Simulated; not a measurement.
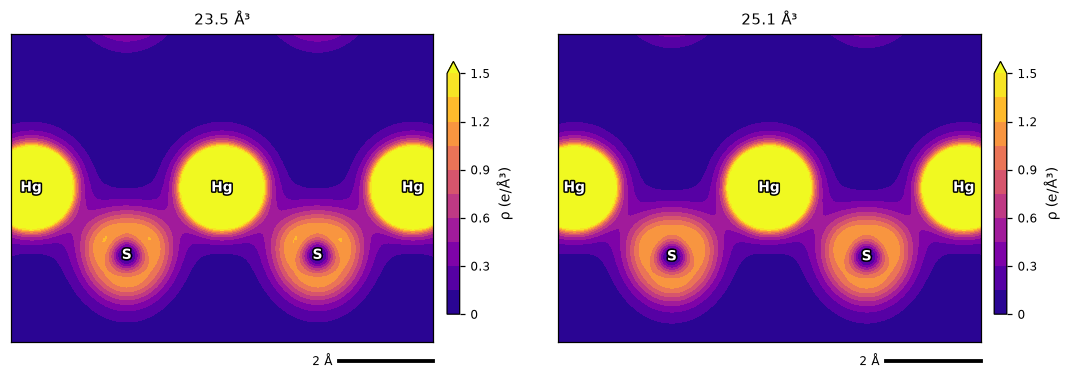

HgS. The valence charge density (pseudo) of cells scaled evenly to different volumes (given per atom above each panel), on the (011̄) plane of each (indices in the axes of the cell below), at one length scale and on one colour scale.

Level of theory: Kohn-Sham DFT of a periodic cell, HSE06, built-in PAW.

Core electrons are frozen (PAW), and the valence fields are smoothed inside the atomic spheres.

The largest cell:

```
Hg S
1.0
     0.00000    2.92585    2.92585
     2.92585    0.00000    2.92585
     2.92585    2.92585    0.00000
Hg S
1 1
Direct
  0.00000 0.00000 0.00000
  0.75000 0.75000 0.75000
```

| volume (Å³/atom) | Hg–S contact in the plane (Å) | ρ at its midpoint (e/Å³) | pressure (GPa) | gap on the mesh (eV) | 
| --- | --- | --- | --- | --- |
| 23.54 | 2.482 | 0.519 | 7.4 | 0.52 | 
| 24.55 | 2.517 | ? | ? | ? | 
| 25.05 | 2.534 | 0.471 | 2.4 | 0.43 | 

> Estimate the missing row, and compare with the calculation.

Over the known rows ln ρ falls by 1.87 per Å of Hg–S distance (the line through the two), which gives 0.486 e/Å³ at 2.517 Å; the calculation gives 0.486 e/Å³. For the pressure, a straight line in volume between the neighbouring rows gives 4.1 GPa; the calculation gives 3.8. For the gap on the mesh, a straight line in volume between the neighbouring rows gives 0.46 eV; the calculation gives 0.46.

Time and hardware: 3 timed runs behind this (HSE06 single point; inputs of 2 atoms) took 15 to 17 s of wall time each, on one NVIDIA H100 GPU, with 2 threads of AMD EPYC 7R13 (Zen 3). The hosts were shared, so the times are rough. The program was a development build.
